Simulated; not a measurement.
**Al₃Cu: a failed or faulty run and its cure**

System: Al₃Cu (Pm-3m, 4 atoms in the cell, total charge +0.5).
Method of run A: DFT, r2SCAN, plane waves, PAW, no spin polarisation.

The structure derives from a Materials Project entry. Some settings of this run were made unusual or wrong on purpose. Text and figures count atoms from 1; the logs count them from 0 in places.

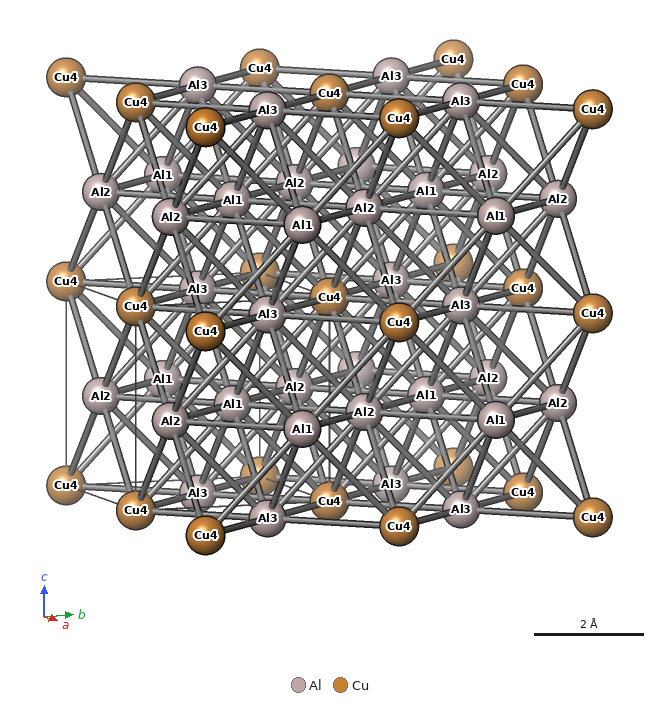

Fig. 1: The structure (ball-and-stick view of the cell of the calculation, repeated 2 × 2 × 2, seen slightly off an axis; atoms are numbered from 1 in the order of the input). Near neighbours in the crystal (not all of them lie inside the picture): Al has 8 Al at 2.69 Å and 4 Cu at 2.69 Å; Cu has 12 Al at 2.69 Å.

**The input, run A**
```yaml
crystal:
  lattice:
    - [3.8097285869, 0.0, 0.0]
    - [0.0, 3.8097285869, 0.0]
    - [0.0, 0.0, 3.8097285869]
  atoms:
    - { symbol: Al, position: [0.0, 0.5, 0.5] }
    - { symbol: Al, position: [0.5, 0.0, 0.5] }
    - { symbol: Al, position: [0.5, 0.5, 0.0] }
    - { symbol: Cu, position: [0.0, 0.0, 0.0] }
basis:
  ecutwfc: 500
kpoints:
  mp_grid: { grid: [12, 12, 12] }
hamiltonian:
  xc: r2scan
scf:
  occupations: { method: gaussian, width: 0.1 }
  max_iter: 100
output:
  forces: true
  eigenvalues: true
  stress: true
total_charge: 0.5
```

Command:
```bash
dft run input.yaml --threads 1 --pin off --max-ram 2560MiB --backend cpu --events-out ev --progress --plain --runs-dir out
```

Hardware: 1 thread of AMD EPYC 7571, 32 GiB of memory available, shared host.

**Output, shortened to warnings, some set-up lines, iterations and results (run A)**
```
Basis set: ecut = 500 eV, 1365 PW (Γ), exchange–correlation on 120×120×120 points (64 copies of the dense FFT grid, shifted against one another)
Symmetry: 48 space group operations
k-points: 84 of 1728
Initial density: superposition of atomic densities (neutral atoms scaled as one to the charged cell's electrons: chi_scale 0, normalization atom), corrected by the library's trained network
[...]
SCF iter   1: F=—  HF=-8262.263791 eV  |F-HF|=—  |Δ(HF+E_count)|=         —  Δρ=1.98e-1  dr2=1.62e1  dr2_τ=3.34e-2  ethr=1.77e-3  ⟨swp⟩=6.0  Hψ=7940  notcnv=0
SCF iter   2: F=—  HF=-8259.129241 eV  |F-HF|=—  |Δ(HF+E_count)|=    3.13e0  Δρ=9.25e-2  dr2=1.95e0  dr2_τ=7.05e-2  ethr=1.77e-3  ⟨swp⟩=3.9  Hψ=4804  notcnv=0  defer=39
SCF iter   3: F=—  HF=-8258.231442 eV  |F-HF|=—  |Δ(HF+E_count)|=   8.98e-1  Δρ=5.02e-2  dr2=1.69e0  dr2_τ=3.38e-3  ethr=1.77e-3  ⟨swp⟩=3.1  Hψ=4010  notcnv=0  defer=31
SCF iter   4: F=—  HF=-8258.021770 eV  |F-HF|=—  |Δ(HF+E_count)|=   2.10e-1  Δρ=5.08e-2  dr2=7.78e-1  dr2_τ=2.84e-3  ethr=1.77e-3  ⟨swp⟩=2.1  Hψ=3179  notcnv=0  defer=37
SCF iter   5: F=—  HF=-8258.067039 eV  |F-HF|=—  |Δ(HF+E_count)|=   4.53e-2  Δρ=1.98e-2  dr2=3.10e-1  dr2_τ=3.95e-4  ethr=1.77e-3  ⟨swp⟩=2.0  Hψ=3145  notcnv=0  defer=32
SCF iter   6: F=—  HF=-8258.156117 eV  |F-HF|=—  |Δ(HF+E_count)|=   8.91e-2  Δρ=3.94e-2  dr2=8.24e-1  dr2_τ=2.67e-3  ethr=1.13e-3  ⟨swp⟩=1.9  Hψ=2196  notcnv=0  defer=33  …
SCF iter   7: F=—  HF=-8258.069540 eV  |F-HF|=—  |Δ(HF+E_count)|=   8.66e-2  Δρ=2.62e-2  dr2=3.49e-1  dr2_τ=1.06e-3  ethr=1.13e-3  ⟨swp⟩=1.9  Hψ=2006  notcnv=0  defer=33
SCF iter   8: F=—  HF=-8258.012547 eV  |F-HF|=—  |Δ(HF+E_count)|=   5.70e-2  Δρ=1.28e-3  dr2=1.28e-3  dr2_τ=2.45e-5  ethr=1.13e-3  ⟨swp⟩=2.0  Hψ=2378  notcnv=0  defer=35
SCF iter   9: F=—  HF=-8258.012415 eV  |F-HF|=—  |Δ(HF+E_count)|=   1.32e-4  Δρ=5.45e-4  dr2=1.66e-4  dr2_τ=6.76e-7  ethr=4.64e-6  ⟨swp⟩=2.1  Hψ=2153  notcnv=0  defer=35
SCF iter  10: F=—  HF=-8258.012393 eV  |F-HF|=—  |Δ(HF+E_count)|=   2.20e-5  Δρ=1.75e-5  dr2=1.50e-7  dr2_τ=1.32e-8  ethr=6.04e-7  ⟨swp⟩=2.3  Hψ=2112  notcnv=0  defer=35
SCF iter  11: F=—  HF=-8258.012394 eV  |F-HF|=—  |Δ(HF+E_count)|=   1.11e-6  Δρ=1.29e-5  dr2=6.16e-8  dr2_τ=3.12e-10  ethr=3.64e-10  ⟨swp⟩=6.9  Hψ=7448  notcnv=0
SCF iter  12: F=-8258.012394 eV  HF=-8258.012394 eV  |F-HF|=2.50e-8  |Δ(HF+E_count)|=   6.56e-9  Δρ=7.50e-6  dr2=2.08e-8  dr2_τ=1.01e-10  ethr=2.24e-10  ⟨swp⟩=1.9  Hψ=5080  …
SCF 1 converged in 12 iterations: F = -8258.012394 eV  dr2 = 2.08e-8
SCF converged after 12 iterations
Free energy (F): -8258.012394 eV
Harris-Foulkes:  -8258.012394 eV  (|F-HF|=2.50e-8)
Internal energy: -8258.007084 eV  (E = F + TS)
E sigma→0 (E₀):  -8258.009739 eV
Entropy (-TS):   -0.005310 eV (-1.327 meV/atom)
Fermi energy:    10.865168 eV
--- Per-component energies (eV) ---
  E_band       = -460.711006
  E_kinetic    = 367.359320
  E_local      = -5932.845927  (includes V_loc(G=0)·N_el)
  E_nonlocal   = 417.780102
  E_hartree    = 2691.351086
  E_xc         = -191.976624
  E_vxc        = -215.768201  (∫ρ·V_xc dr)
  E_paw        = -3092.761582  (= ΣΔE_a)
  E_vpaw       = -492.713658  (= ΣTr[D̂ρ^β])
  E_aug_tail   = 0.000149  (compensation charges beyond the density's cutoff)
  E_vtau       = 12.789743  (kinetic-family band-sum trace: ∫τ·v_τ [+ j·A + Jᵃ·Aᵃ] dr)
  E_ewald      = -2516.432176
  E_core_change = -0.481432  (= ΣΔE_core)
  E_smearing   = -0.005310  (= −TS)
  E_closure    = -0.000000  (closes the sum)
  E_deformation_potential = 9.181728  (in the stress; not in F)
  Σ components = -8258.012394   (vs F -8258.012394, Δ=0.00e0)
--- Forces (eV/Å), atoms counted from 1 ---
  atom   1  Al     0.00000000     0.00000000     0.00000000
  atom   2  Al    -0.00000000    -0.00000000     0.00000000
  atom   3  Al     0.00000000     0.00000000     0.00000000
  atom   4  Cu    -0.00000000     0.00000000     0.00000000
  max |Σ_I F_I| component: 2.32e-30 eV/Å
--- Stress (GPa, compression-positive) ---
       13.980468      -0.000000       0.000000
        0.000000      13.980468       0.000000
        0.000000       0.000000      13.980468
  P = ⅓ Tr σ = 13.9805 GPa (139.805 kbar)
```

What went wrong, and how is the input to be mended?

Answer. The input was spoiled on purpose: a charge that the system can't hold (`total_charge`). So large a charge makes the cell unphysical, and its energy depends on the uniform background. The program still converged; that alone doesn't make its numbers results for the intended system.

A run of the same system that converges differs from this input as follows (lines with − go, lines with + come):
```diff
-  max_iter: 100
-total_charge: 0.5
```

**Output, shortened to warnings, some set-up lines, iterations and results (run B)**
```
Basis set: ecut = 500 eV, 1365 PW (Γ), exchange–correlation on 120×120×120 points (64 copies of the dense FFT grid, shifted against one another)
Symmetry: 48 space group operations
k-points: 84 of 1728
Initial density: superposition of atomic densities (neutral atoms: chi_scale 0, normalization atom), corrected by the library's trained network
[...]
SCF iter   1: F=—  HF=-8252.533857 eV  |F-HF|=—  |Δ(HF+E_count)|=         —  Δρ=2.63e-2  dr2=2.87e-1  dr2_τ=2.03e-2  ethr=1.77e-3  ⟨swp⟩=6.0  Hψ=8192  notcnv=0
SCF iter   2: F=—  HF=-8252.560494 eV  |F-HF|=—  |Δ(HF+E_count)|=   2.66e-2  Δρ=2.31e-2  dr2=1.55e-1  dr2_τ=1.47e-3  ethr=1.02e-3  ⟨swp⟩=2.2  Hψ=3241  notcnv=0  defer=17
SCF iter   3: F=—  HF=-8252.518255 eV  |F-HF|=—  |Δ(HF+E_count)|=   4.22e-2  Δρ=4.65e-3  dr2=1.73e-2  dr2_τ=2.79e-5  ethr=5.54e-4  ⟨swp⟩=2.0  Hψ=2469  notcnv=0  defer=17
SCF iter   4: F=—  HF=-8252.514041 eV  |F-HF|=—  |Δ(HF+E_count)|=   4.21e-3  Δρ=2.13e-3  dr2=1.38e-3  dr2_τ=1.92e-5  ethr=6.18e-5  ⟨swp⟩=1.3  Hψ=2322  notcnv=0  defer=17
SCF iter   5: F=—  HF=-8252.514315 eV  |F-HF|=—  |Δ(HF+E_count)|=   2.74e-4  Δρ=6.54e-4  dr2=3.81e-4  dr2_τ=9.47e-7  ethr=4.92e-6  ⟨swp⟩=2.1  Hψ=2041  notcnv=0  defer=17
SCF iter   6: F=—  HF=-8252.514243 eV  |F-HF|=—  |Δ(HF+E_count)|=   7.19e-5  Δρ=3.65e-4  dr2=9.31e-5  dr2_τ=3.02e-7  ethr=1.36e-6  ⟨swp⟩=2.0  Hψ=2258  notcnv=0  defer=17
SCF iter   7: F=—  HF=-8252.514215 eV  |F-HF|=—  |Δ(HF+E_count)|=   2.77e-5  Δρ=8.70e-5  dr2=4.10e-6  dr2_τ=1.20e-8  ethr=3.33e-7  ⟨swp⟩=1.8  Hψ=1988  notcnv=0  defer=17
SCF iter   8: F=-8252.514215 eV  HF=-8252.514215 eV  |F-HF|=7.66e-9  |Δ(HF+E_count)|=   6.22e-7  Δρ=6.21e-6  dr2=2.11e-8  dr2_τ=1.19e-10  ethr=3.57e-10  ⟨swp⟩=3.9  Hψ=6228  …
SCF 1 converged in 8 iterations: F = -8252.514215 eV  dr2 = 2.11e-8
SCF converged after 8 iterations
Free energy (F): -8252.514215 eV
Harris-Foulkes:  -8252.514215 eV  (|F-HF|=7.66e-9)
Internal energy: -8252.509061 eV  (E = F + TS)
E sigma→0 (E₀):  -8252.511638 eV
Entropy (-TS):   -0.005154 eV (-1.289 meV/atom)
Fermi energy:    11.116856 eV
--- Per-component energies (eV) ---
  E_band       = -455.651185
  E_kinetic    = 374.314734
  E_local      = -5933.340250  (includes V_loc(G=0)·N_el)
  E_nonlocal   = 421.418764
  E_hartree    = 2693.836466
  E_xc         = -196.896216
  E_vxc        = -222.731984  (∫ρ·V_xc dr)
  E_paw        = -3094.929099  (= ΣΔE_a)
  E_vpaw       = -496.152241  (= ΣTr[D̂ρ^β])
  E_aug_tail   = 0.000149  (compensation charges beyond the density's cutoff)
  E_vtau       = 13.162475  (kinetic-family band-sum trace: ∫τ·v_τ [+ j·A + Jᵃ·Aᵃ] dr)
  E_ewald      = -2516.432176
  E_core_change = -0.481432  (= ΣΔE_core)
  E_smearing   = -0.005154  (= −TS)
  E_closure    = -0.000000  (closes the sum)
  Σ components = -8252.514215   (vs F -8252.514215, Δ=0.00e0)
--- Forces (eV/Å), atoms counted from 1 ---
  atom   1  Al     0.00000000     0.00000000     0.00000000
  atom   2  Al    -0.00000000    -0.00000000     0.00000000
  atom   3  Al     0.00000000    -0.00000000    -0.00000000
  atom   4  Cu     0.00000000     0.00000000     0.00000000
  max |Σ_I F_I| component: 9.06e-31 eV/Å
--- Stress (GPa, compression-positive) ---
        7.436338       0.000000       0.000000
       -0.000000       7.436338       0.000000
        0.000000       0.000000       7.436338
  P = ⅓ Tr σ = 7.4363 GPa (74.363 kbar)
```

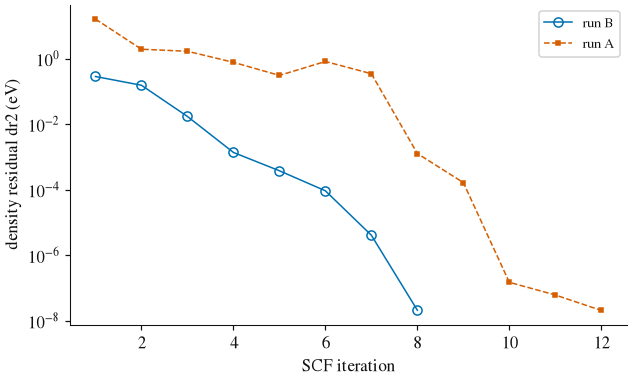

Fig. 2: Convergence of the two runs: density residual dr2 against the SCF iteration. Run B takes 8 iterations in all, and run A takes 12.

**The two runs side by side**

```csv
quantity,run A,run B
outcome,converged,converged
free energy per atom (eV),−2064.5031,−2063.1286
"energy per atom, smearing taken to zero (eV)",−2064.5024,−2063.1279
gap on the mesh (eV),0.00,0.00
pressure (GPa),13.98,7.44
largest force (eV/Å),0.000,0.000
SCF iterations,12,8
irreducible k-points,84,84
plane waves at Γ,1365,1365
wall time (shared host),33 s,23 s
```

The total energies belong to different systems, so their difference says nothing on which is more stable or more accurate. The pressure goes from 13.98 to 7.44 GPa. A charged cell is computed with a uniform neutralising background, so its energy and pressure depend on the cell and aren't those of a real crystal. The SCF takes 8 iterations against 12.

Notes on run B: The cell is under a pressure of 7.4 GPa at this level, so it is not at its volume of zero pressure.
